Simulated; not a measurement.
# YS: geometry relaxation

- system: YS (Fm-3m, 2 atoms in the cell)
- method: DFT PBEsol, scalar-relativistic, plane waves, PAW, no spin polarisation

The structure derives from an entry of the Crystallography Open Database. It belongs to a series of runs on one base structure; here: cell and atoms relaxed tightly for response. Figures and captions count atoms from 1; the log counts them from 0 in places.

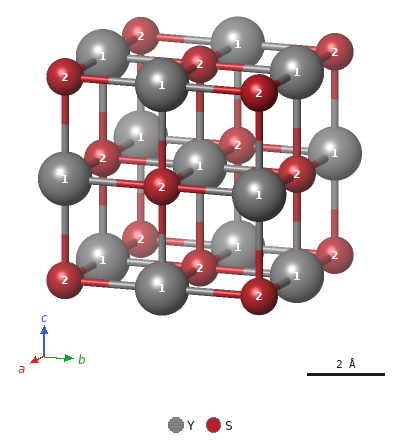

Fig. 1: The input geometry (ball-and-stick view of the cell 4 times as large as that of the calculation, set on its symmetry axes, seen slightly off an axis; atoms are numbered from 1 in the order of the input). An atom can appear more than once, as a periodic image.

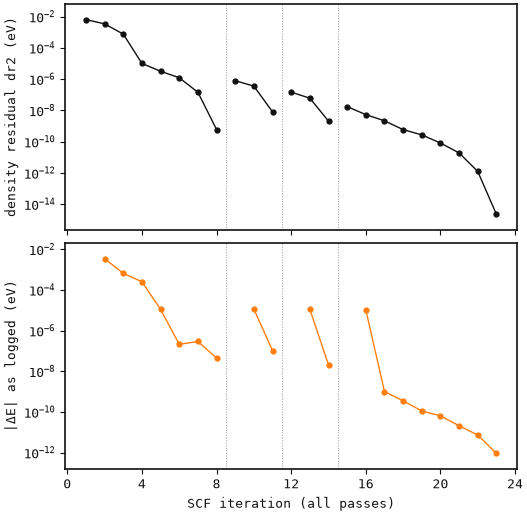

Fig. 2: Convergence of the self-consistent field: density residual dr2 and size of the energy change against the SCF iteration. The dotted lines part the SCF passes of the relaxation: geometry steps, rejected trials and re-solves on a re-selected basis. The passes take 8, 3, 3 and 9 iterations.

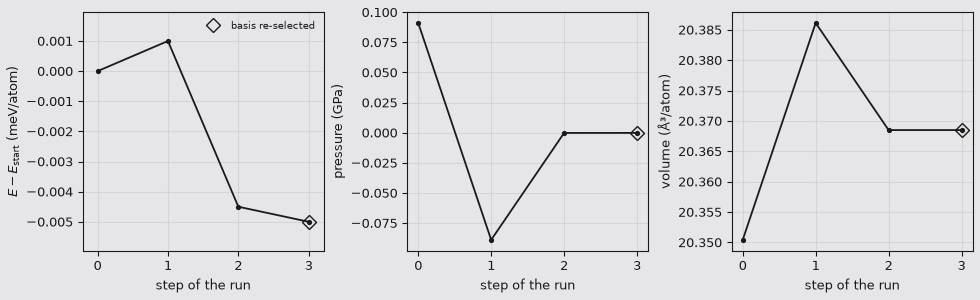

Fig. 3: Progress of the relaxation, step by step (the first geometry is step 0 here and step 1 in the log). Over 2 geometry steps the energy falls by next to nothing (0.0 meV per atom). All forces vanish by symmetry, so only the cell relaxes. Pressure: 0.09 GPa at the start and 0.00 GPa at the end. The atoms keep their places relative to the cell (all moves are under 0.005 Å). Cell: a = b = c 5.460 → 5.462 Å (0.0 %). Volume +0.1 %. The space group stays Fm-3m (No. 225). A last SCF at the same geometry on a re-selected plane-wave basis shifts the energy by next to nothing (0.0 meV per atom).

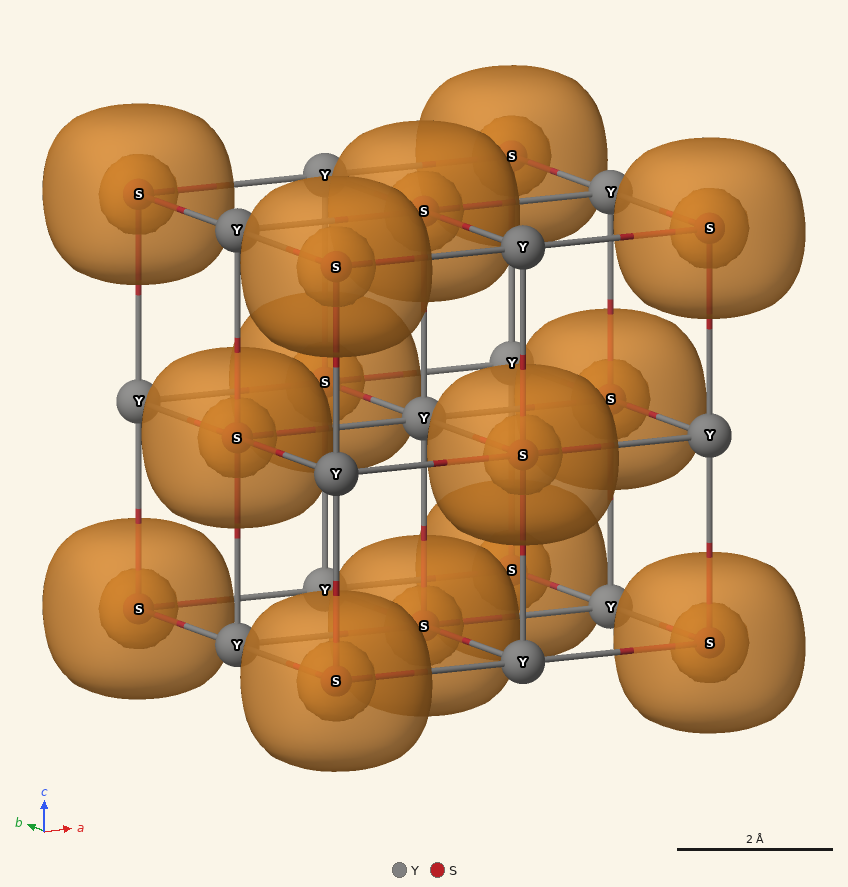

Fig. 4: Isosurface of the electron localisation function at 0.65 (orange), seen at an oblique angle. Only the valence region is drawn (cores and ρ < 0.01 e/Å³ removed). Sticks mark near contacts. The outline is the cell set on symmetry axes. Values along some short contacts: Y–S (2.73 Å): the ELF is about 0.20 at the midpoint (a polar contact without a shared pair, in a metal). The plotted fields are those of the smooth pseudo-waves, so they aren't physical inside the PAW spheres.

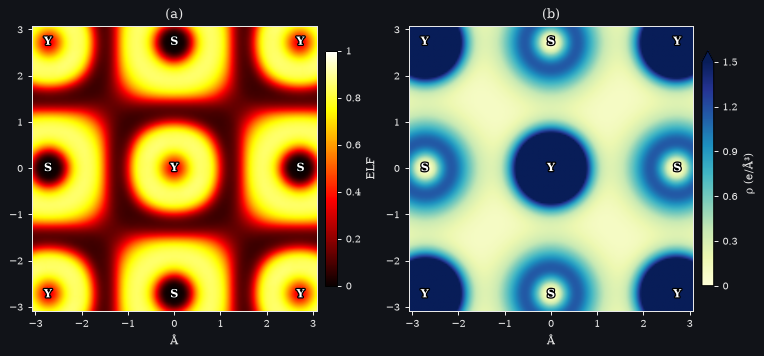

Fig. 5: (a) ELF; (b) valence charge density (pseudo) on the (001) plane of the conventional cell. Y–S (2.73 Å): ρ at the midpoint is about 0.27 e/Å³; the ELF is about 0.20 at the midpoint; no shared pair; the contact is polar. Away from the nuclei the density in this plane falls to 0.09 e/Å³ at its lowest. The strong features right at Y lie inside the PAW spheres (semicore, d or f shells) and say nothing about bonding.

The input that produced these results follows, with the program's output.

**Input file**
```yaml
crystal:
  lattice:
    - [0.0, 2.7301793053, 2.7301793053]
    - [2.7301793053, 0.0, 2.7301793053]
    - [2.7301793053, 2.7301793053, 0.0]
  atoms:
    - { symbol: "Y", position: [0.5, 0.5, 0.5] }
    - { symbol: S, position: [0.0, 0.0, 0.0] }
basis:
  ecutwfc: 420
kpoints:
  mp_grid: { grid: [14, 14, 14] }
hamiltonian:
  xc: pbesol
scf:
  occupations: { method: fermi_dirac, width: 0.15 }
output:
  forces: true
  stress: true
  eigenvalues: true
  write_density: true
  write_potential: true
  elf: true
  volumetric_format: npy
relax:
  adjacent_minimum: "off"
  f_tol: 0.001
  max_steps: 60
  cell: { stress_tol: 0.01 }
```

Run as:
```bash
dft run input.yaml --threads 1 --pin off --max-ram 3072MiB --backend cpu --events-out ev --progress --plain --runs-dir out
```

**Log**
```
band count auto-derived: 14 (N_el = 17.0; filled up to band 9; 13 by the electrons, moments and atoms)
Engine: dft, aarch64-unknown-linux-gnu
Pseudopotentials: kind: paw
Pseudopotential: Y, paw, valence charge 11, recommended cutoff 420 eV (normal), Y.paw
Pseudopotential: S, paw, valence charge 6, recommended cutoff 420 eV (normal), S.paw
Functional definition: PBEsol
  exchange = pbesol_x
  correlation = pbesol_c
Crystal: 2 atoms, lattice volume = 40.701 Å³
Basis set: ecut = 420 eV, 821 PW (Γ), exchange–correlation on 54×54×54 points (8 copies of the dense FFT grid, shifted against one another)
Bands: 14, of which v1, the nominal top of the filled ones, is band 9 counted from 1 (8 counted from 0)
Symmetry: 48 space group operations
Space group: Fm-3m (ITA 225), of the structure as read, at distance tolerance 3.4e-5 Å
k-points: 104 of 2744
Non-local potential: Y, projectors of the file, l = 0: 3, l = 1: 2, l = 2: 2, l = 3: 1
Non-local potential: S, projectors of the file, l = 0: 2, l = 1: 2, l = 2: 2
PAW form: soft (Blöchl's): semilocal exchange-correlation on the pseudo side does not see the compensation charge
PAW frozen core: Y, regenerated for the run's functional, and the local potential with it (the file was generated under x = pbe(κ = 0.804, μ = 0.2195149727645171), c = pbe(β = 0.06672455060314922))
PAW frozen core: S, regenerated for the run's functional, and the local potential with it (the file was generated under x = pbe(κ = 0.804, μ = 0.2195149727645171), c = pbe(β = 0.06672455060314922))
PAW one-centre angular grid: Y, 590 points (default); XC on 64 Gauss nodes
PAW one-centre angular grid: S, 110 points (default); XC on 64 Gauss nodes
Initial density: superposition of atomic densities (neutral atoms: chi_scale 0, normalization atom), corrected by the library's trained network
Initial wavefunctions: pseudopotential atomic-orbital guess
Functional: x = pbesol(κ = 0.804, μ = 0.12345679012345678), c = pbesol(β = 0.046)
SCF iter   1: F=—  HF=-4684.295770 eV  |F-HF|=—  |Δ(HF+E_count)|=         —  Δρ=3.36e-3  dr2=6.47e-3  ethr=1.77e-3  ⟨swp⟩=5.6  Hψ=8041  notcnv=0
preconditioner: auto → Kerker (q_TF=auto, 2.359 Å⁻¹)  [metal: Δε(μ)=0.015 eV  Ē_g=9.880 eV  σ=0.150 eV  W_gap=0.03  n_scr=14 (ndim 8)  ℏωp=17.5 eV  f_vac=0.000  D(μ)=0.88/eV (n_scr^D=0)]
SCF iter   2: F=—  HF=-4684.292300 eV  |F-HF|=—  |Δ(HF+E_count)|=   3.47e-3  Δρ=2.34e-3  dr2=3.44e-3  ethr=3.81e-5  ⟨swp⟩=1.8  Hψ=2693  notcnv=0
SCF iter   3: F=—  HF=-4684.291636 eV  |F-HF|=—  |Δ(HF+E_count)|=   6.63e-4  Δρ=1.15e-3  dr2=7.62e-4  ethr=2.02e-5  ⟨swp⟩=2.0  Hψ=1939  notcnv=0
SCF iter   4: F=—  HF=-4684.291382 eV  |F-HF|=—  |Δ(HF+E_count)|=   2.54e-4  Δρ=1.84e-4  dr2=1.01e-5  ethr=4.48e-6  ⟨swp⟩=2.0  Hψ=1830  notcnv=0
SCF iter   5: F=—  HF=-4684.291371 eV  |F-HF|=—  |Δ(HF+E_count)|=   1.11e-5  Δρ=6.94e-5  dr2=3.21e-6  ethr=5.96e-8  ⟨swp⟩=2.0  Hψ=1928  notcnv=0
SCF iter   6: F=—  HF=-4684.291371 eV  |F-HF|=—  |Δ(HF+E_count)|=   2.13e-7  Δρ=4.06e-5  dr2=1.23e-6  ethr=1.89e-8  ⟨swp⟩=1.0  Hψ=1456  notcnv=0
SCF iter   7: F=—  HF=-4684.291371 eV  |F-HF|=—  |Δ(HF+E_count)|=   2.94e-7  Δρ=1.41e-5  dr2=1.45e-7  ethr=7.26e-9  ⟨swp⟩=2.0  Hψ=1772  notcnv=0
SCF iter   8: F=-4684.291371 eV  HF=-4684.291371 eV  |F-HF|=4.41e-10  |Δ(HF+E_count)|=   4.48e-8  Δρ=9.34e-7  dr2=6.00e-10  ethr=5.88e-10  ⟨swp⟩=8.2  Hψ=7142  notcnv=0
SCF 1 converged in 8 iterations: F = -4684.291371 eV  dr2 = 6.00e-10
  greatest PAW one-centre occupation: 0.992 electrons in one spin orbital (limit 2), on the Y atom at site 0 (counted from 0), in its partial waves of l = 0
relax step   1: F+E_penalty+E_count = -4684.29137083 eV  Δ(F+E_penalty+E_count) = +0.000e0 eV  max|allowed force component| = 1.782e-29 eV/Å  Δτ_max = 0.0000 Å  P = +0.091 GPa  Ω = 40.701 Å³  (8 SCF iters, dr2 threshold 1.00e-7 eV, accepted)
Crystal: 2 atoms, lattice volume = 40.772 Å³
Initial density: handed on by an earlier stage of this run
Initial wavefunctions: those handed on with the density
iter 1 solved again at ethr=4.32e-9 eV; its pass at ethr=3.10e-3 eV (dr2=7.35e-7 eV) is discarded
SCF iter   1: F=—  HF=-4684.291380 eV  |F-HF|=—  |Δ(HF+E_count)|=         —  Δρ=3.69e-5  dr2=8.00e-7  ethr=4.32e-9  ⟨swp⟩=2.0  Hψ=9046  notcnv=0
preconditioner: auto → Kerker (q_TF=auto, 2.358 Å⁻¹)  [metal: Δε(μ)=0.018 eV  Ē_g=9.918 eV  σ=0.150 eV  W_gap=0.03  n_scr=14 (ndim 8)  ℏωp=17.4 eV  f_vac=0.000  D(μ)=0.88/eV (n_scr^D=0)]
SCF iter   2: F=—  HF=-4684.291369 eV  |F-HF|=—  |Δ(HF+E_count)|=   1.14e-5  Δρ=2.45e-5  dr2=3.59e-7  ethr=4.32e-9  ⟨swp⟩=1.0  Hψ=1456  notcnv=0
SCF iter   3: F=-4684.291369 eV  HF=-4684.291369 eV  |F-HF|=8.86e-10  |Δ(HF+E_count)|=   1.04e-7  Δρ=3.94e-6  dr2=8.11e-9  ethr=1.22e-10  ⟨swp⟩=5.2  Hψ=8029  notcnv=0
SCF 2 converged in 3 iterations: F = -4684.291369 eV  dr2 = 8.11e-9
relax step   2: F+E_penalty+E_count = -4684.29136885 eV  Δ(F+E_penalty+E_count) = +1.989e-6 eV  max|allowed force component| = 8.217e-31 eV/Å  Δτ_max = 0.0000 Å  P = -0.089 GPa  Ω = 40.772 Å³  energy of the carried Pulay correction = -2.409e-6 eV  (3 SCF iters, dr2 threshold 2.08e-8 eV, accepted)
Crystal: 2 atoms, lattice volume = 40.737 Å³
iter 1 solved again at ethr=7.36e-10 eV; its pass at ethr=3.10e-3 eV (dr2=1.25e-7 eV) is discarded
SCF iter   1: F=—  HF=-4684.291391 eV  |F-HF|=—  |Δ(HF+E_count)|=         —  Δρ=1.63e-5  dr2=1.48e-7  ethr=7.36e-10  ⟨swp⟩=2.1  Hψ=9067  notcnv=0
preconditioner: auto → Kerker (q_TF=auto, 2.358 Å⁻¹)  [metal: Δε(μ)=0.018 eV  Ē_g=9.923 eV  σ=0.150 eV  W_gap=0.03  n_scr=14 (ndim 8)  ℏωp=17.5 eV  f_vac=0.000  D(μ)=0.88/eV (n_scr^D=0)]
SCF iter   2: F=—  HF=-4684.291380 eV  |F-HF|=—  |Δ(HF+E_count)|=   1.12e-5  Δρ=1.04e-5  dr2=6.07e-8  ethr=7.36e-10  ⟨swp⟩=1.1  Hψ=1476  notcnv=0
SCF iter   3: F=-4684.291380 eV  HF=-4684.291380 eV  |F-HF|=4.72e-10  |Δ(HF+E_count)|=   2.04e-8  Δρ=1.97e-6  dr2=2.08e-9  ethr=1.16e-10  ⟨swp⟩=5.0  Hψ=7942  notcnv=0
SCF 3 converged in 3 iterations: F = -4684.291380 eV  dr2 = 2.08e-9
relax step   3: F+E_penalty+E_count = -4684.29137986 eV  Δ(F+E_penalty+E_count) = -1.102e-5 eV  max|allowed force component| = 5.982e-30 eV/Å  Δτ_max = 0.0000 Å  P = -0.000 GPa  Ω = 40.737 Å³  energy of the carried Pulay correction = -1.219e-6 eV  (3 SCF iters, dr2 threshold 1.98e-8 eV, accepted)
Initial wavefunctions: pseudopotential atomic-orbital guess (no wavefunctions were taken with the density)
iter 1 solved again at ethr=3.63e-6 eV; its pass at ethr=3.10e-3 eV (dr2=6.17e-4 eV) is discarded
SCF iter   1: F=—  HF=-4684.291391 eV  |F-HF|=—  |Δ(HF+E_count)|=         —  Δρ=6.12e-6  dr2=1.76e-8  ethr=3.63e-6  ⟨swp⟩=2.0  Hψ=11165  notcnv=0
eigensolver tolerance schedule: the retry pair's looser diagonalisation over-reported the residual by 35114.73 of it (diagonalisation noise at an unbounded share of the residual, at the tolerance the schedule requests for it); recorded, not acted on — ethr = c·dr2/N_el stays at c = 1.0e-1
SCF iter   2: F=—  HF=-4684.291381 eV  |F-HF|=—  |Δ(HF+E_count)|=   1.06e-5  Δρ=3.52e-6  dr2=5.39e-9  ethr=1.03e-10  ⟨swp⟩=3.2  Hψ=3134  notcnv=0
SCF iter   3: F=—  HF=-4684.291381 eV  |F-HF|=—  |Δ(HF+E_count)|=   1.01e-9  Δρ=2.30e-6  dr2=2.17e-9  ethr=3.17e-11  ⟨swp⟩=1.0  Hψ=1456  notcnv=0
SCF iter   4: F=—  HF=-4684.291381 eV  |F-HF|=—  |Δ(HF+E_count)|=  3.53e-10  Δρ=1.18e-6  dr2=5.92e-10  ethr=1.27e-11  ⟨swp⟩=2.0  Hψ=1954  notcnv=0
SCF iter   5: F=—  HF=-4684.291381 eV  |F-HF|=—  |Δ(HF+E_count)|=  1.12e-10  Δρ=8.06e-7  dr2=2.74e-10  ethr=3.48e-12  ⟨swp⟩=1.0  Hψ=1456  notcnv=0
SCF iter   6: F=—  HF=-4684.291381 eV  |F-HF|=—  |Δ(HF+E_count)|=  6.46e-11  Δρ=4.42e-7  dr2=8.25e-11  ethr=1.61e-12  ⟨swp⟩=1.0  Hψ=1456  notcnv=0
SCF iter   7: F=—  HF=-4684.291381 eV  |F-HF|=—  |Δ(HF+E_count)|=  2.09e-11  Δρ=2.13e-7  dr2=1.92e-11  ethr=4.85e-13 (applied; sched 1.00e-12)  ⟨swp⟩=1.2  Hψ=1530  notcnv=0
SCF iter   8: F=—  HF=-4684.291381 eV  |F-HF|=—  |Δ(HF+E_count)|=  7.28e-12  Δρ=5.41e-8  dr2=1.25e-12  ethr=1.13e-13 (applied; sched 1.00e-12)  ⟨swp⟩=2.1  Hψ=1794  notcnv=0
SCF iter   9: F=-4684.291381 eV  HF=-4684.291381 eV  |F-HF|=9.09e-13  |Δ(HF+E_count)|=  9.09e-13  Δρ=2.58e-9  dr2=2.27e-15  ethr=1.00e-12  ⟨swp⟩=4.6  Hψ=4312  notcnv=0
SCF 4 converged in 9 iterations: F = -4684.291381 eV  dr2 = 2.27e-15
relax step   4: F+E_penalty+E_count = -4684.29138075 eV  Δ(F+E_penalty+E_count) = -8.927e-7 eV  max|allowed force component| = 1.246e-29 eV/Å  Δτ_max = 0.0000 Å  P = -0.000 GPa  Ω = 40.737 Å³  stress off target by 1.50e-4 GPa  SCF on the basis re-selected at this cell (its energy is not comparable with the rows above)  (9 SCF iters)
basis re-selected at this cell: Δ(F+E_penalty+E_count) = -8.927e-7 eV, ΔP = +0.000 GPa vs the last step (what re-selecting the basis moved, of the pressure what is left beyond the Pulay correction that the steps carried, after the strain that the cell walked since its last selection, with what the two solves' SCF thresholds leave and, on support functions, any second-order correction that the steps lacked; it is no measure of the basis error at this ecutwfc). This SCF's stress stands 1.50e-4 GPa from its target on what of the cell is left free (relax.cell.stress_tol is 1.00e-2 GPa) and its largest allowed force component is 1.25e-29 eV/Å (relax.f_tol is 1.00e-3 eV/Å): within both
SCF converged after 9 iterations
Free energy (F): -4684.291381 eV
Harris-Foulkes:  -4684.291381 eV  (|F-HF|=9.09e-13)
Internal energy: -4684.227179 eV  (E = F + TS)
E sigma→0 (E₀):  -4684.259280 eV
Entropy (-TS):   -0.064202 eV (-32.101 meV/atom)
Fermi energy:    12.490941 eV
--- Per-component energies (eV) ---
  E_band       = -74.262496
  E_kinetic    = 417.134215
  E_local      = -606.481375  (includes V_loc(G=0)·N_el)
  E_nonlocal   = 79.630865
  E_hartree    = 192.420093
  E_xc         = -270.935736
  E_vxc        = -289.727644  (∫ρ·V_xc dr)
  E_paw        = -3357.742509  (= ΣΔE_a)
  E_vpaw       = -59.658747  (= ΣTr[D̂ρ^β])
  E_aug_tail   = 0.000004  (compensation charges beyond the density's cutoff)
  E_ewald      = -1138.463458
  E_core_change = 0.210722  (= ΣΔE_core)
  E_smearing   = -0.064202  (= −TS)
  E_closure    = 0.000000  (closes the sum)
  Σ components = -4684.291381   (vs F -4684.291381, Δ=0.00e0)
--- Forces (eV/Å), atoms counted from 1 ---
  atom   1  Y      0.00000000    -0.00000000    -0.00000000
  atom   2  S     -0.00000000     0.00000000     0.00000000
  max |Σ_I F_I| component: 2.35e-29 eV/Å
--- Stress (GPa, compression-positive) ---
       -0.000150      -0.000000      -0.000000
       -0.000000      -0.000150      -0.000000
       -0.000000      -0.000000      -0.000150
  P = ⅓ Tr σ = -0.0001 GPa (-0.001 kbar)
--- Band table (eV; the first three rows and the last of 104) ---
  k-point 0: bands = ["-30.6766", "-10.6443", "-10.6443", "-10.6443", "-2.6213", "9.1221", "9.1221", "9.1221", "12.2950", "12.2950", "12.2950", "13.1518", "13.1518", "13.8804"]
  k-point 1: bands = ["-30.6750", "-10.6699", "-10.6460", "-10.6460", "-2.5597", "8.8092", "8.9591", "8.9591", "12.3679", "12.4047", "12.4047", "13.4019", "13.4019", "14.1674"]
  k-point 2: bands = ["-30.6706", "-10.7405", "-10.6509", "-10.6509", "-2.3851", "8.0951", "8.5791", "8.5791", "12.4976", "12.6977", "12.6977", "14.0726", "14.0726", "14.9085"]
  k-point 103: bands = ["-30.6341", "-10.9071", "-10.8609", "-10.8122", "-1.7031", "7.0783", "7.1877", "7.4104", "12.7062", "14.0143", "15.3002", "16.0491", "16.4412", "19.4911"]
--- Relaxed structure (3 steps of the walk, 3 accepted, 1 SCFs on fresh bases) ---
  F+E_penalty+E_count = -4684.29138075 eV   max|allowed force component| = 1.246e-29 eV/Å   (the final SCF, on the basis selected at the relaxed cell)
  cell:  # Å, volume = 40.7370 Å³
    - [-1.8152262867190542e-34, 2.730986700703654, 2.730986700703654]
    - [2.730986700703654, 0.0, 2.730986700703654]
    - [2.730986700703654, 2.730986700703654, 3.1527614453541467e-34]
  atoms:
    - { symbol: Y, position: [0.5, 0.5, 0.5] }
    - { symbol: S, position: [2.6407418265103328e-37, -9.185188962575949e-38, -5.0518539288591545e-37] }
```

**Trajectory as extended XYZ (Å, eV, eV/Å), 4 frames, from step=1 to step=4**
```
2
Lattice="0.0000 2.7302 2.7302 2.7302 0.0000 2.7302 2.7302 2.7302 0.0000" Properties=species:S:1:pos:R:3:forces:R:3 step=1 energy=-4684.29137 pressure_GPa=0.09
Y     2.7302    2.7302    2.7302    0.0000   0.0000   0.0000
S     0.0000    0.0000    0.0000    0.0000   0.0000   0.0000
2
Lattice="0.0000 2.7318 2.7318 2.7318 0.0000 2.7318 2.7318 2.7318 0.0000" Properties=species:S:1:pos:R:3:forces:R:3 step=2 energy=-4684.29137 pressure_GPa=-0.09
Y     2.7318    2.7318    2.7318    0.0000   0.0000   0.0000
S     0.0000    0.0000    0.0000    0.0000   0.0000   0.0000
2
Lattice="0.0000 2.7310 2.7310 2.7310 0.0000 2.7310 2.7310 2.7310 0.0000" Properties=species:S:1:pos:R:3:forces:R:3 step=3 energy=-4684.29138 pressure_GPa=-0.00
Y     2.7310    2.7310    2.7310    0.0000   0.0000   0.0000
S     0.0000    0.0000    0.0000    0.0000   0.0000   0.0000
2
Lattice="0.0000 2.7310 2.7310 2.7310 0.0000 2.7310 2.7310 2.7310 0.0000" Properties=species:S:1:pos:R:3:forces:R:3 step=4 energy=-4684.29138 pressure_GPa=-0.00
Y     2.7310    2.7310    2.7310    0.0000   0.0000   0.0000
S     0.0000    0.0000    0.0000    0.0000   0.0000   0.0000
```

**Summary**

```tsv
quantity	value
outcome	converged
space group (tolerance 0.01 Å)	Fm-3m (225)
electrons treated	17
free energy	−4684.2914 eV
Fermi energy	12.491 eV
gap on the k-point mesh	none (metallic)
pressure	0.00 GPa
final volume	40.74 Å³
largest force (length of the vector) at the end	under 0.001 eV/Å
final cell	a = 3.862 Å, b = 3.862 Å, c = 3.862 Å, α = 60.00°, β = 60.00°, γ = 60.00°
hardware	1 thread of Arm Neoverse V2, 24 GiB of memory available, shared host
wall time	13 s
peak memory	0.35 GiB
```

**Notes**

Results are sensitive to the k-point mesh. The cell holds an odd number of electrons but the run has no spin polarisation.
